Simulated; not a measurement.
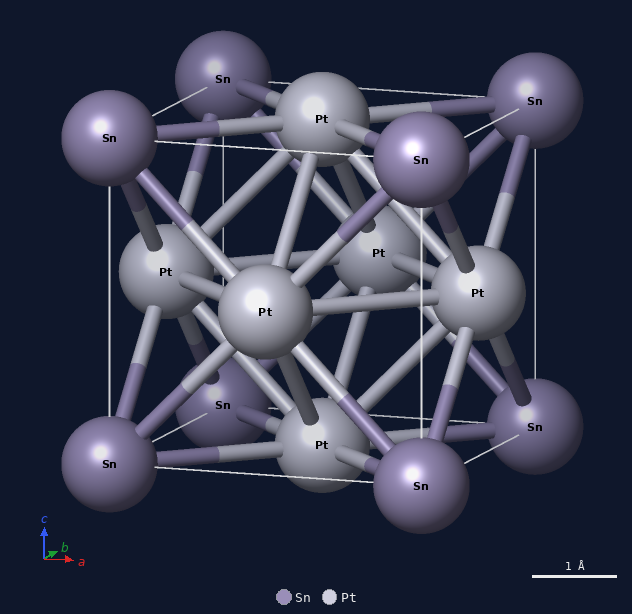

Shown here is a ball-and-stick view of the crystal, taken slightly off an axis. Atoms at the boundary of the conventional unit cell (the box) are drawn once for each face, edge or corner they touch.

Size of the cell: a = 4.00 Å, b = 4.00 Å, c = 4.00 Å, α = 90.00°, β = 90.00°, γ = 90.00°.

A stick is drawn for Pt–Pt up to 3.17 Å, Pt–Sn up to 3.17 Å (cut-off distances).

Find the formula by counting the atoms in the cell.

SnPt$_{3}$. The cell holds 1 Sn, 3 Pt, counting shared atoms by their share.

State the space group and its number.

Pm-3m (No. 221), with Sn on 1a and Pt on 3c.

What is the name of this structure type?

Cu₃Au (L1₂) type.

What kind of network do the bonds form?

The bonds build a three-dimensional framework.

Starting structure: a structure as deposited in the Crystallography Open Database. Earlier steps of the study may have refined or changed the cell and positions. It went into a calculation with the program.

At this level of theory the cell isn't at rest (compressed, at 10 GPa), so its distances can differ from those at equilibrium, the more so the softer the solid.

Time and hardware: a run of the PBE single point behind this (4 atoms in its input) took 0.96 s of wall time on one thread of Intel Xeon 6975P-C (Granite Rapids), with a peak memory of 0.34 GiB. The host was shared, and the program was a development build.
